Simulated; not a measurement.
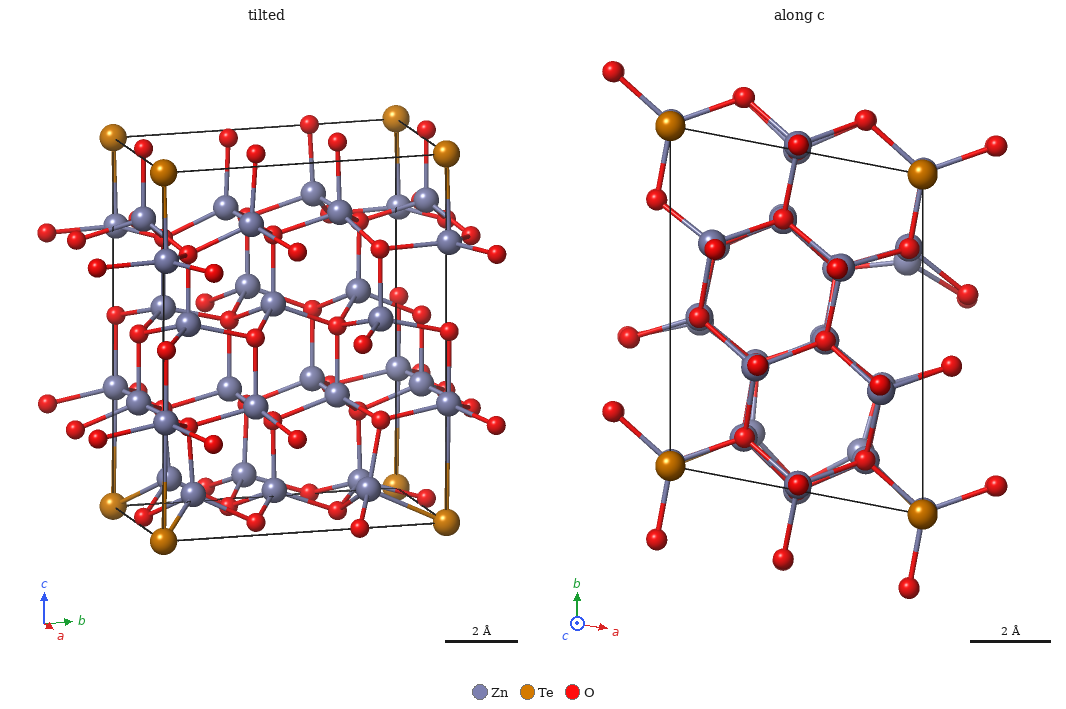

Ball-and-stick drawing of the structure, looking slightly off an axis and along the c axis. One cell (the run's own, in a reduced setting) is framed, with atoms on its boundary repeated. A few atoms beyond the faces are included. Cell: a = 6.499 Å, b = 8.597 Å, c = 10.408 Å, α = 90.00°, β = 90.00°, γ = 100.89°.

What does the picture show?

- The stoichiometry is Zn24TeO23.
- Apart from translations it has no symmetry (space group P1).
- Atoms per cell: 48 (24 Zn, 1 Te, 23 O).

The structure comes from a measured structure from the Crystallography Open Database, repeated into a supercell with a point defect put in. The atoms were relaxed in a fixed cell with DFT, PBE, plane-wave PAW, scalar-relativistic, frozen cores.

At this level of theory the cell isn't at rest (compressed, at 10 GPa), so its distances can differ from those at equilibrium, the more so the softer the solid.

Run time: the run behind this (48 atoms in its input) needed 6.4 min (wall time) on 4 threads of Intel Xeon 6975P-C (Granite Rapids), with a peak memory of 5 GiB. The host was shared, and the program was a development build.
